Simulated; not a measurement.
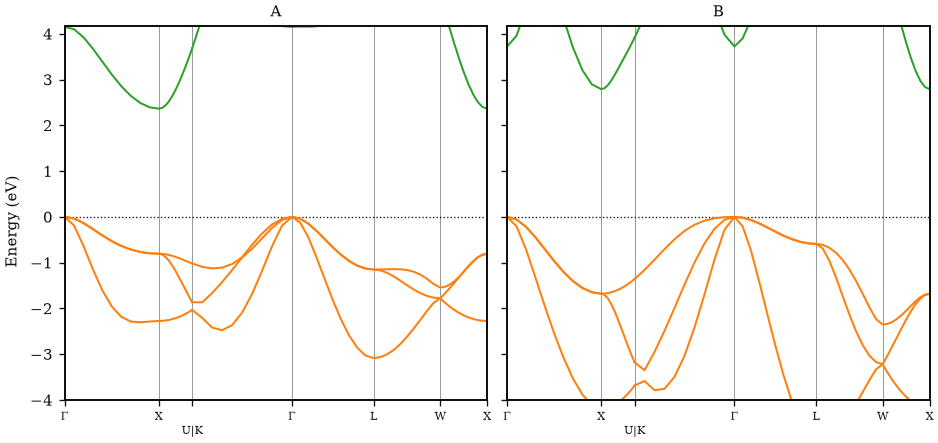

Band structures of two compounds with space group Fm-3m and 2 atoms in the cell that differ in one element, each in its own cell. Zero is the valence-band top, or the Fermi level for a metal. DFT, PBE, plane waves, PAW, no spin polarisation.

Which panel is which compound? They are MgS and CaS.

Answer. A is CaS; B is MgS. Gaps along the path: MgS 2.79 eV (indirect), at 17.6 Å³ per atom; CaS 2.36 eV (indirect), at 23.1 Å³ per atom. Going from Mg to the heavier Ca narrows the gap by 0.43 eV.

Of two timed runs behind this (PBE band structure), the shorter took 0.77 s of wall time and the longer 0.91 s, on 2 threads of AMD EPYC 7R13 (Zen 3). Shared hosts; development build.
